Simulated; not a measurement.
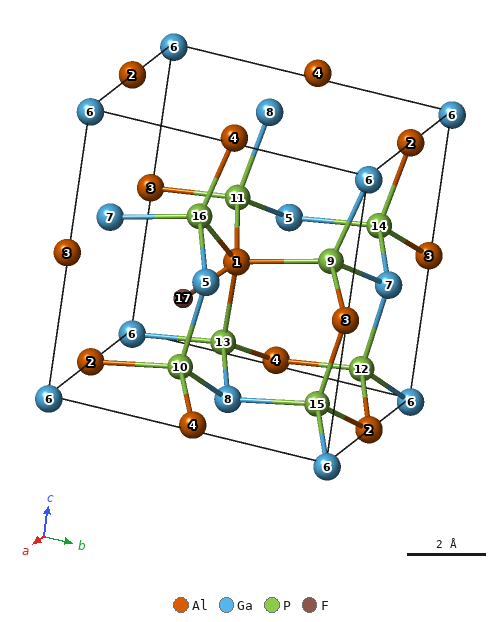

Figure 1. The input geometry (ball-and-stick view of the cell of the calculation, seen slightly off an axis; atoms are numbered from 1 in the order of the input).

# Nudged elastic band of Al₄Ga₄P₈F (charge −1) (part 1 of 2)

System: Al₄Ga₄P₈F (defect cell, 17 atoms in the cell, total charge −1).
Method: DFT PBE, scalar-relativistic, plane waves, PAW, no spin polarisation.

The structure derives from a Materials Project entry. It belongs to a series of runs on one base structure; here: climbing-image band for the jump of F by 0.94 A. Figures and captions count atoms from 1; the log counts them from 0 in places.

What the program printed
```
Warning: neb: disabling space-group detection — the band's intermediate images generally break the endpoint symmetry, so no spatial operation reduces the k-mesh or symmetrises the density, except that a semilocal band can use its path's symmetry ahead of convergence; time reversal is kept, so that k and −k are solved as one point where they differ and the mesh holds both, and exact exchange and, on two spinor components, a DFT+U term hold to it where the run has them: on two components no moment then forms, and a state that bears one, which a typed moment (crystal.atoms[].spin; refused beside efield: under a hybrid functional) reaches, can lie lower, under hf by electronvolts; crystal.symmetry.detect: false (a key that needs symmetry detection or time reversal refuses this as the deck is read) with time_reversal: false beside it drops time reversal too
Engine: dft, aarch64-unknown-linux-gnu
Pseudopotentials: kind: paw
Pseudopotential: Al, paw, valence charge 3, recommended cutoff 420 eV (normal), Al.paw
Pseudopotential: Ga, paw, valence charge 13, recommended cutoff 420 eV (normal), Ga.paw
Pseudopotential: P, paw, valence charge 5, recommended cutoff 420 eV (normal), P.paw
Pseudopotential: F, paw, valence charge 7, recommended cutoff 420 eV (normal), F.paw
Functional definition: PBE
  parameter kappa = 0.804
  parameter beta = 0.06672455060314922
  exchange = pbe_x(kappa = kappa, mu = beta*pi^2/3)
  correlation = pbe_c(beta = beta)
parallel-image band execution: 4 concurrent image workers
NEB image 0
Crystal: 17 atoms, lattice volume = 334.068 Å³
Basis set: ecut = 420 eV, 6463 PW (Γ), exchange–correlation on 108×108×108 points (8 copies of the dense FFT grid, shifted against one another)
Bands: 73, of which v1, the nominal top of the filled ones, is band 56 counted from 1 (55 counted from 0)
Symmetry: 1 space group operations
k-points: 14 of 27 (time reversal used)
Non-local potential: Al, projectors of the file, l = 0: 2, l = 1: 2, l = 2: 1
Non-local potential: Ga, projectors of the file, l = 0: 2, l = 1: 2, l = 2: 3, l = 3: 1
Non-local potential: P, projectors of the file, l = 0: 2, l = 1: 2, l = 2: 2
Non-local potential: F, projectors of the file, l = 0: 2, l = 1: 2, l = 2: 1
PAW form: soft (Blöchl's): semilocal exchange-correlation on the pseudo side does not see the compensation charge
PAW one-centre angular grid: Al, 110 points (default); XC on 64 Gauss nodes
PAW one-centre angular grid: Ga, 590 points (default); XC on 64 Gauss nodes
PAW one-centre angular grid: P, 110 points (default); XC on 64 Gauss nodes
PAW one-centre angular grid: F, 110 points (default); XC on 64 Gauss nodes
Initial density: superposition of atomic densities (neutral atoms scaled as one to the charged cell's electrons: chi_scale 0, normalization atom), corrected by the library's trained network
Initial wavefunctions: pseudopotential atomic-orbital guess
Functional: x = pbe(κ = 0.804, μ = 0.2195149727645171), c = pbe(β = 0.06672455060314922)
SCF iter   1: F=—  HF=-24136.577671 eV  |F-HF|=—  |Δ(HF+E_count)|=         —  Δρ=2.49e-2  dr2=2.26e0  ethr=1.77e-3  ⟨swp⟩=9.2  Hψ=5255  notcnv=0  defer=25
preconditioner: auto → Resta (q_TF=auto, 2.274 Å⁻¹)  ε∞=4.6  [insulator: Δε(μ)=1.239 eV  Ē_g=11.280 eV  σ=0.020 eV  W_gap=1.00  n_scr=58 (ndim 8)  ℏωp=21.3 eV  f_vac=0.000  D(μ)=0.00/eV (n_scr^D=0)  ε∞_Penn≈4.6]
SCF iter   2: F=—  HF=-24135.881548 eV  |F-HF|=—  |Δ(HF+E_count)|=   6.96e-1  Δρ=5.56e-3  dr2=1.61e-1  ethr=1.77e-3  ⟨swp⟩=3.0  Hψ=2102  notcnv=0  defer=153
SCF iter   3: F=—  HF=-24135.777332 eV  |F-HF|=—  |Δ(HF+E_count)|=   1.04e-1  Δρ=3.86e-3  dr2=5.91e-2  ethr=1.44e-4  ⟨swp⟩=2.5  Hψ=1779  notcnv=0  defer=153
SCF iter   4: F=—  HF=-24135.760971 eV  |F-HF|=—  |Δ(HF+E_count)|=   1.64e-2  Δρ=8.03e-4  dr2=2.48e-3  ethr=5.27e-5  ⟨swp⟩=3.0  Hψ=1802  notcnv=0  defer=153
SCF iter   5: F=—  HF=-24135.764309 eV  |F-HF|=—  |Δ(HF+E_count)|=   3.34e-3  Δρ=6.04e-4  dr2=8.02e-4  ethr=2.21e-6  ⟨swp⟩=2.8  Hψ=1756  notcnv=0  defer=153
SCF iter   6: F=—  HF=-24135.764292 eV  |F-HF|=—  |Δ(HF+E_count)|=   1.70e-5  Δρ=4.09e-4  dr2=3.61e-4  ethr=7.16e-7  ⟨swp⟩=2.1  Hψ=1680  notcnv=0  defer=153
SCF iter   7: F=—  HF=-24135.764204 eV  |F-HF|=—  |Δ(HF+E_count)|=   8.71e-5  Δρ=1.03e-4  dr2=2.72e-5  ethr=3.23e-7  ⟨swp⟩=2.1  Hψ=1805  notcnv=0  defer=153
SCF iter   8: F=—  HF=-24135.764154 eV  |F-HF|=—  |Δ(HF+E_count)|=   5.07e-5  Δρ=2.37e-5  dr2=1.94e-6  ethr=2.43e-8  ⟨swp⟩=2.2  Hψ=1733  notcnv=0  defer=153
SCF iter   9: F=-24135.764155 eV  HF=-24135.764155 eV  |F-HF|=3.09e-8  |Δ(HF+E_count)|=   1.09e-6  Δρ=3.57e-6  dr2=4.68e-8  ethr=8.93e-11  ⟨swp⟩=4.1  Hψ=4233  notcnv=0
SCF 1 converged in 9 iterations: F = -24135.764155 eV  dr2 = 4.68e-8
  greatest PAW one-centre occupation: 0.995 electrons in one spin orbital (limit 2), on the Ga atom at site 6 (counted from 0), in its partial waves of l = 2
NSCF: frozen V_eff on 14 k-points
NEB image 6
SCF iter   1: F=—  HF=-24136.577003 eV  |F-HF|=—  |Δ(HF+E_count)|=         —  Δρ=2.48e-2  dr2=2.26e0  ethr=1.77e-3  ⟨swp⟩=9.1  Hψ=5144  notcnv=0  defer=25
SCF iter   2: F=—  HF=-24135.881571 eV  |F-HF|=—  |Δ(HF+E_count)|=   6.95e-1  Δρ=5.54e-3  dr2=1.61e-1  ethr=1.77e-3  ⟨swp⟩=3.0  Hψ=2099  notcnv=0  defer=153
SCF iter   3: F=—  HF=-24135.777312 eV  |F-HF|=—  |Δ(HF+E_count)|=   1.04e-1  Δρ=3.86e-3  dr2=5.89e-2  ethr=1.44e-4  ⟨swp⟩=2.6  Hψ=1775  notcnv=0  defer=153
SCF iter   4: F=—  HF=-24135.760973 eV  |F-HF|=—  |Δ(HF+E_count)|=   1.63e-2  Δρ=8.06e-4  dr2=2.49e-3  ethr=5.26e-5  ⟨swp⟩=3.0  Hψ=1801  notcnv=0  defer=153
SCF iter   5: F=—  HF=-24135.764326 eV  |F-HF|=—  |Δ(HF+E_count)|=   3.35e-3  Δρ=6.31e-4  dr2=8.75e-4  ethr=2.22e-6  ⟨swp⟩=2.9  Hψ=1815  notcnv=0  defer=153
SCF iter   6: F=—  HF=-24135.764283 eV  |F-HF|=—  |Δ(HF+E_count)|=   4.36e-5  Δρ=3.96e-4  dr2=3.38e-4  ethr=7.81e-7  ⟨swp⟩=2.1  Hψ=1661  notcnv=0  defer=153
SCF iter   7: F=—  HF=-24135.764203 eV  |F-HF|=—  |Δ(HF+E_count)|=   7.97e-5  Δρ=1.10e-4  dr2=3.03e-5  ethr=3.02e-7  ⟨swp⟩=2.0  Hψ=1804  notcnv=0  defer=153
SCF iter   8: F=—  HF=-24135.764154 eV  |F-HF|=—  |Δ(HF+E_count)|=   4.90e-5  Δρ=2.57e-5  dr2=2.15e-6  ethr=2.70e-8  ⟨swp⟩=2.0  Hψ=1730  notcnv=0  defer=153
SCF iter   9: F=-24135.764155 eV  HF=-24135.764155 eV  |F-HF|=3.64e-8  |Δ(HF+E_count)|=   1.06e-6  Δρ=3.19e-6  dr2=4.13e-8  ethr=8.93e-11  ⟨swp⟩=4.1  Hψ=4231  notcnv=0
SCF 2 converged in 9 iterations: F = -24135.764155 eV  dr2 = 4.13e-8
[... from here on the iterations of each SCF are left out, up to the last one ...]
NSCF: frozen V_eff on 14 k-points
NEB end point (image 0): max|allowed force component| = 3.309e-3 eV/Å (the criterion of neb.relax_end_points is 1.000e-2)
NEB end point (image 6): max|allowed force component| = 3.311e-3 eV/Å (the criterion of neb.relax_end_points is 1.000e-2)
NEB image 1
preconditioner: auto → Resta (q_TF=auto, 2.274 Å⁻¹)  ε∞=4.6  [insulator: Δε(μ)=1.360 eV  Ē_g=11.257 eV  σ=0.020 eV  W_gap=1.00  n_scr=58 (ndim 8)  ℏωp=21.3 eV  f_vac=0.000  D(μ)=0.00/eV (n_scr^D=0)  ε∞_Penn≈4.6]
SCF 3 converged in 10 iterations: F = -24135.661406 eV  dr2 = 3.30e-9
NEB image 2
preconditioner: auto → Resta (q_TF=auto, 2.274 Å⁻¹)  ε∞=4.6  [insulator: Δε(μ)=1.428 eV  Ē_g=11.242 eV  σ=0.020 eV  W_gap=1.00  n_scr=58 (ndim 8)  ℏωp=21.3 eV  f_vac=0.000  D(μ)=0.00/eV (n_scr^D=0)  ε∞_Penn≈4.6]
SCF 4 converged in 10 iterations: F = -24135.531828 eV  dr2 = 2.30e-9
NEB image 3
preconditioner: auto → Resta (q_TF=auto, 2.274 Å⁻¹)  ε∞=4.6  [insulator: Δε(μ)=1.455 eV  Ē_g=11.236 eV  σ=0.020 eV  W_gap=1.00  n_scr=58 (ndim 8)  ℏωp=21.3 eV  f_vac=0.000  D(μ)=0.00/eV (n_scr^D=0)  ε∞_Penn≈4.6]
SCF 5 converged in 9 iterations: F = -24135.482449 eV  dr2 = 5.52e-8
NEB image 4
SCF 6 converged in 10 iterations: F = -24135.531828 eV  dr2 = 8.25e-9
NEB image 5
SCF 7 converged in 10 iterations: F = -24135.661406 eV  dr2 = 3.61e-9
NEB iter   1: max|band force component| = 3.318e-1 eV/Å  barrier→ = 0.2817 eV  barrier← = 0.2817 eV  CI = image 3  Δτ_max = 0.0176 Å  (67 SCF iters)
NEB image 1
Initial density: handed on by an earlier stage of this run
Initial wavefunctions: those handed on with the density
preconditioner: auto → Resta (q_TF=auto, 2.274 Å⁻¹)  ε∞=4.2  [insulator: Δε(μ)=1.317 eV  Ē_g=12.001 eV  σ=0.020 eV  W_gap=1.00  n_scr=58 (ndim 8)  ℏωp=21.3 eV  f_vac=0.000  D(μ)=0.00/eV (n_scr^D=0)  ε∞_Penn≈4.2]
SCF 8 converged in 7 iterations: F = -24135.675908 eV  dr2 = 1.74e-8
NEB image 2
preconditioner: auto → Resta (q_TF=auto, 2.274 Å⁻¹)  ε∞=4.2  [insulator: Δε(μ)=1.440 eV  Ē_g=11.984 eV  σ=0.020 eV  W_gap=1.00  n_scr=58 (ndim 8)  ℏωp=21.3 eV  f_vac=0.000  D(μ)=0.00/eV (n_scr^D=0)  ε∞_Penn≈4.2]
SCF 9 converged in 7 iterations: F = -24135.544607 eV  dr2 = 2.91e-8
NEB image 3
preconditioner: auto → Resta (q_TF=auto, 2.274 Å⁻¹)  ε∞=4.2  [insulator: Δε(μ)=1.496 eV  Ē_g=11.978 eV  σ=0.020 eV  W_gap=1.00  n_scr=58 (ndim 8)  ℏωp=21.3 eV  f_vac=0.000  D(μ)=0.00/eV (n_scr^D=0)  ε∞_Penn≈4.2]
SCF 10 converged in 7 iterations: F = -24135.493028 eV  dr2 = 1.04e-8
NEB image 4
SCF 11 converged in 7 iterations: F = -24135.544607 eV  dr2 = 2.91e-8
NEB image 5
SCF 12 converged in 7 iterations: F = -24135.675908 eV  dr2 = 1.75e-8
NEB iter   2: max|band force component| = 2.472e-1 eV/Å  barrier→ = 0.2711 eV  barrier← = 0.2711 eV  CI = image 3  Δτ_max = 0.0531 Å  (35 SCF iters)
NEB image 1
preconditioner: auto → Resta (q_TF=auto, 2.274 Å⁻¹)  ε∞=4.1  [insulator: Δε(μ)=1.300 eV  Ē_g=12.009 eV  σ=0.020 eV  W_gap=1.00  n_scr=58 (ndim 8)  ℏωp=21.3 eV  f_vac=0.000  D(μ)=0.00/eV (n_scr^D=0)  ε∞_Penn≈4.1]
SCF 13 converged in 7 iterations: F = -24135.688218 eV  dr2 = 1.91e-8
NEB image 2
preconditioner: auto → Resta (q_TF=auto, 2.274 Å⁻¹)  ε∞=4.2  [insulator: Δε(μ)=1.444 eV  Ē_g=11.987 eV  σ=0.020 eV  W_gap=1.00  n_scr=58 (ndim 8)  ℏωp=21.3 eV  f_vac=0.000  D(μ)=0.00/eV (n_scr^D=0)  ε∞_Penn≈4.2]
SCF 14 converged in 7 iterations: F = -24135.547106 eV  dr2 = 2.36e-8
NEB image 3
preconditioner: auto → Resta (q_TF=auto, 2.274 Å⁻¹)  ε∞=4.2  [insulator: Δε(μ)=1.503 eV  Ē_g=11.979 eV  σ=0.020 eV  W_gap=1.00  n_scr=58 (ndim 8)  ℏωp=21.3 eV  f_vac=0.000  D(μ)=0.00/eV (n_scr^D=0)  ε∞_Penn≈4.2]
SCF 15 converged in 7 iterations: F = -24135.500859 eV  dr2 = 3.32e-8
NEB image 4
SCF 16 converged in 7 iterations: F = -24135.547106 eV  dr2 = 2.24e-8
NEB image 5
iter 1 solved again at ethr=1.59e-5 eV; its pass at ethr=3.10e-3 eV (dr2=1.79e-2 eV) is discarded
SCF iter   1: F=—  HF=-24135.694315 eV  |F-HF|=—  |Δ(HF+E_count)|=         —  Δρ=2.55e-3  dr2=1.86e-2  ethr=1.59e-5  ⟨swp⟩=5.6  Hψ=3818  notcnv=0  defer=3
SCF iter   2: F=—  HF=-24135.689208 eV  |F-HF|=—  |Δ(HF+E_count)|=   5.11e-3  Δρ=1.20e-3  dr2=3.24e-3  ethr=1.59e-5  ⟨swp⟩=2.1  Hψ=1991  notcnv=0
SCF iter   3: F=—  HF=-24135.688218 eV  |F-HF|=—  |Δ(HF+E_count)|=   9.90e-4  Δρ=2.92e-4  dr2=1.93e-4  ethr=2.89e-6  ⟨swp⟩=2.1  Hψ=1840  notcnv=0
SCF iter   4: F=—  HF=-24135.688195 eV  |F-HF|=—  |Δ(HF+E_count)|=   2.26e-5  Δρ=1.80e-4  dr2=6.89e-5  ethr=1.72e-7  ⟨swp⟩=3.0  Hψ=2166  notcnv=0
SCF iter   5: F=—  HF=-24135.688217 eV  |F-HF|=—  |Δ(HF+E_count)|=   2.20e-5  Δρ=2.72e-5  dr2=2.52e-6  ethr=6.15e-8  ⟨swp⟩=2.0  Hψ=1906  notcnv=0
SCF iter   6: F=—  HF=-24135.688218 eV  |F-HF|=—  |Δ(HF+E_count)|=   8.63e-7  Δρ=9.30e-6  dr2=2.24e-7  ethr=2.25e-9  ⟨swp⟩=2.0  Hψ=1839  notcnv=0
SCF iter   7: F=-24135.688218 eV  HF=-24135.688218 eV  |F-HF|=8.12e-9  |Δ(HF+E_count)|=   2.09e-7  Δρ=2.12e-6  dr2=1.91e-8  ethr=8.93e-11  ⟨swp⟩=5.0  Hψ=3239  notcnv=0
SCF 17 converged in 7 iterations: F = -24135.688218 eV  dr2 = 1.91e-8
NEB image 1
NSCF: frozen V_eff on 14 k-points
NEB image 2
NSCF: frozen V_eff on 14 k-points
NEB image 4
NSCF: frozen V_eff on 14 k-points
NEB image 5
NSCF: frozen V_eff on 14 k-points
NEB image 3
NSCF: frozen V_eff on 14 k-points
the band table was solved once a step of the walk had ended and its energy, with any forces and stress, was formed, with the checks that follow a solve (4731 applications of the Hamiltonian). They found nothing against the state; the energy, forces and stress were not computed again (output.eigenvalues in the input reference)
NEB iter   3: max|band force component| = 3.389e-2 eV/Å  barrier→ = 0.2633 eV  barrier← = 0.2633 eV  CI = image 3  Δτ_max = 0.0000 Å  (35 SCF iters)
```

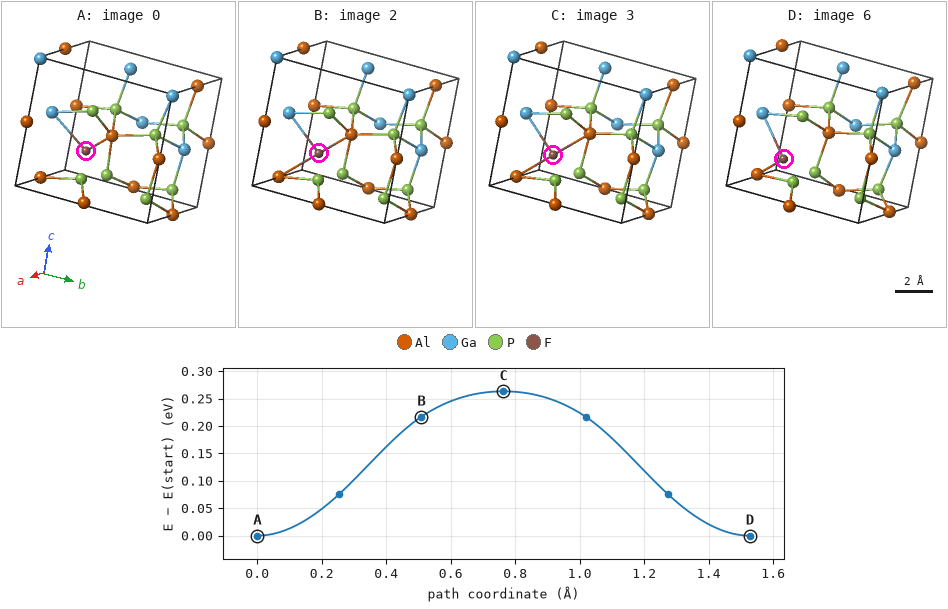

Figure 2. Images of the last band (counted from 0; ball-and-stick, simulation cell, seen slightly off an axis), with the moving atom and its periodic copies ringed, above the energy along the path; the line is a cubic interpolation that uses the forces. The highest image is number 3, 0.263 eV above the start and 0.263 eV above the end (the climbing image); start and end have the same energy. The path is 1.53 Å long, and F17 moves most (0.94 Å). The band converged in 3 iterations.

```
SCF converged after 7 iterations
Free energy (F): -24135.500859 eV
Harris-Foulkes:  -24135.500859 eV  (|F-HF|=1.41e-8)
Internal energy: -24135.500859 eV  (E = F + TS)
E sigma→0 (E₀):  -24135.500859 eV
Fermi energy:    6.715911 eV
--- Per-component energies (eV) ---
  E_band       = -264.262912
  E_kinetic    = 1338.191070
  E_local      = -11191.011851  (includes V_loc(G=0)·N_el)
  E_nonlocal   = 2090.693304
  E_hartree    = 5118.292155
  E_xc         = -1016.933230
  E_vxc        = -948.835804  (∫ρ·V_xc dr)
  E_paw        = -14583.328580  (= ΣΔE_a)
  E_vpaw       = -1789.898588  (= ΣTr[D̂ρ^β])
  E_aug_tail   = 0.001687  (compensation charges beyond the density's cutoff)
  E_ewald      = -5891.405414
  E_smearing   = -0.000000  (= −TS)
  E_closure    = -0.000000  (closes the sum)
  E_deformation_potential = -12.697881  (in the stress; not in F)
  Σ components = -24135.500859   (vs F -24135.500859, Δ=0.00e0)
--- Forces (eV/Å), atoms counted from 1 ---
  atom   1  Al    -0.00009869    -0.00096560    -0.01007966
  atom   2  Al    -0.00096265    -0.00009903     0.01008019
  atom   3  Al    -0.00013324    -0.00013393    -0.00000098
  atom   4  Al     0.00096552     0.00096682     0.00000196
  atom   5  Ga    -0.00494731    -0.00494631     0.00000053
  atom   6  Ga     0.00487978     0.00487714    -0.00000065
  atom   7  Ga     0.00464776    -0.00516048     0.00050732
  atom   8  Ga    -0.00516316     0.00464713    -0.00050773
  atom   9  P     -0.00146228     0.00045866    -0.00958499
  atom  10  P      0.01726453     0.00019415     0.01994651
  atom  11  P      0.00148167     0.00046688    -0.00897078
  atom  12  P     -0.01724017     0.00017316     0.02023442
  atom  13  P      0.00017326    -0.01724294    -0.02023464
  atom  14  P      0.00046694     0.00148358     0.00896932
  atom  15  P      0.00045813    -0.00146422     0.00958368
  atom  16  P      0.00019414     0.01726690    -0.01994531
  atom  17  F     -0.00052687    -0.00052402     0.00000064
  max |Σ_I F_I| component: 2.65e-6 eV/Å
--- Band table (eV; the first three rows and the last of 14) ---
  k-point 0: bands = ["-15.8415", "-8.4199", "-8.3989", "-8.3961", "-8.3899", "-8.3899", "-8.3738", "-8.3738", "-8.3405", "-8.3365", "-8.3365", "-8.3335", "-8.3097", "-8.2960", "-8.2918", "-8.2890", "-8.2890", "-8.2775", "-8.2754", "-8.2754", "-8.2688", "-5.7598", "-4.2353", "-4.2353", "-3.9951", "-3.8487", "-3.3812", "-3.3751", "-3.3751", "-0.4360", "-0.3883", "-0.3883", "0.0144", "0.0192", "0.4547", "0.8779", "1.9736", "2.0165", "2.0165", "3.6297", "3.6477", "3.6477", "4.3396", "4.3396", "4.4225", "5.0471", "5.0720", "5.0720", "5.1070", "5.1600", "5.3478", "5.4552", "5.4552", "5.8864", "5.9641", "5.9641", "7.4676", "7.5591", "7.5591", "7.6813", "7.6813", "7.7223", "7.8168", "8.5301", "8.5306", "8.5797", "10.2253", "10.2253", "10.2576", "10.2609", "10.3843", "10.4287", "10.4931"]
  k-point 1: bands = ["-15.8415", "-8.4151", "-8.4001", "-8.3948", "-8.3905", "-8.3844", "-8.3718", "-8.3668", "-8.3464", "-8.3415", "-8.3369", "-8.3314", "-8.3182", "-8.2977", "-8.2887", "-8.2870", "-8.2862", "-8.2803", "-8.2798", "-8.2742", "-8.2710", "-5.4759", "-4.6880", "-4.0914", "-3.9588", "-3.8210", "-3.6819", "-3.6210", "-3.4973", "-0.0883", "0.0227", "0.0953", "0.3233", "0.4409", "0.8225", "1.2551", "1.9355", "1.9431", "2.6085", "3.1238", "3.1685", "3.4715", "3.6614", "3.7904", "3.8608", "3.9260", "4.2578", "4.2792", "4.6222", "4.7158", "4.9987", "5.0668", "5.4115", "5.4666", "5.8286", "5.8601", "7.9041", "8.0896", "8.2284", "8.4039", "8.5530", "8.8506", "9.1055", "9.3638", "9.5205", "9.7279", "10.5725", "10.5850", "10.6681", "10.6823", "10.7843", "10.9360", "11.0470"]
```

Cost: a run of the PBE path search behind this (17 atoms in its input) needed 5.1 min of wall time on 4 threads of Arm Neoverse V1, with a peak memory of 2.2 GiB. Launch command: `dft run input.yaml --threads 4 --pin off --max-ram 8192MiB --backend cpu --events-out ev --progress --plain --runs-dir out`. The host was shared with other jobs. The program was a development build.
